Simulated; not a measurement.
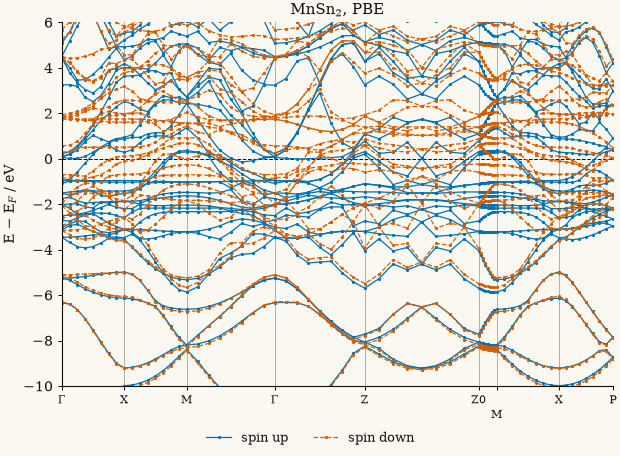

Describe the figure.

Band structure of MnSn2, space group I4/mcm (No. 140), 6 atoms in the cell. Level of theory: DFT, PBE, all-electron PAW with datasets made for the crystal, scalar-relativistic, spin-polarised, 8×8×7 k mesh, 260 eV cutoff. Energies are counted from the Fermi level. The path runs straight from each named point to the next.

A metal: 4 spin-up and 3 spin-down bands cross the Fermi level along this path. At Γ the nearest levels lie 0.70 eV below and 0.07 eV above the Fermi level.

The atoms aren't at rest in this cell (largest force 0.4 eV/Å), so the relaxed material can differ.

Run time: the run behind this (6 atoms in its input) took 2.6 min of wall time on 2 threads (processor not recorded). The program was a development build.
